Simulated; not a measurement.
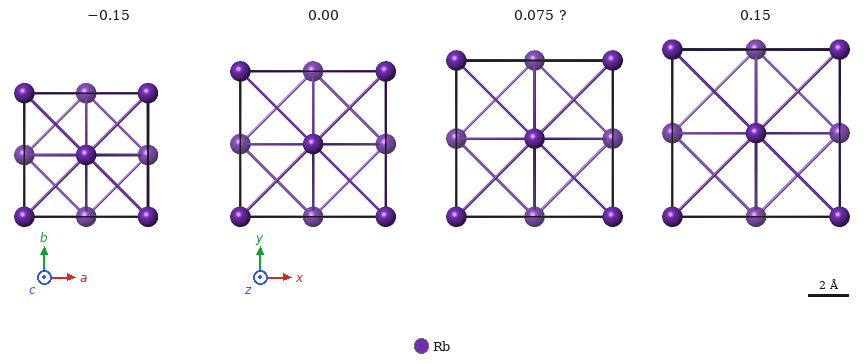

A scan of solid Rb (Fm-3m): the cell is strained equally along x and y, with the atoms kept at their fractional coordinates. x, y and z are the Cartesian axes of the input. A ball-and-stick model of the conventional cell (4 times the calculation's cell), seen along the c axis. Lengths and directions refer to the drawn axes.

Method: DFT PBE+D3(BJ), scalar-relativistic, plane waves, PAW. Settings: plane-wave cutoff 420 eV; k-point mesh 12 × 12 × 12; occupations gaussian; smearing width 0.15 eV; no spin polarisation. Energies (free energies at the smearing named) are counted from the cell as listed in its source, which wasn't relaxed.

```
 strain  ΔE (meV/atom)
−0.1500           36.6
−0.1125            5.8
−0.0750           −8.1
 0.0000            0.0
 0.0375           16.6
 0.0750              ?
 0.1125           65.8
 0.1500           95.7
```

> Fill in the missing row.

A straight line between the two neighbours gives 41.2 meV/atom. A cubic through the four nearest rows (0.0000, 0.0375, 0.1125, 0.1500) gives, with Lagrange weights, (−0.1667)(0.0) + (0.6667)(16.6) + (0.6667)(65.8) + (−0.1667)(95.7) = 39.0 meV/atom. The calculation gives 39.1 meV/atom, so the cubic is 0.1 meV/atom too low and the straight line 2.1 meV/atom too high, as the curve bends upwards here.

The whole profile:

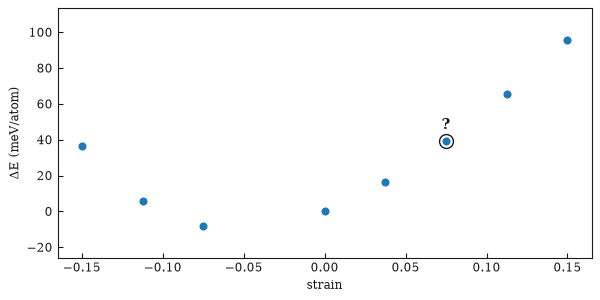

Run times: 8 of the runs behind this (PBE+D3(BJ) single point) took 3.7 to 9.5 s of wall time each (median 8.4 s), on one thread (processor not recorded). Launch command: `dft run input.yaml --threads 1 --pin off --max-ram 1228MiB --backend cpu --events-out ev --progress --plain --runs-dir out`. The program was a development build.
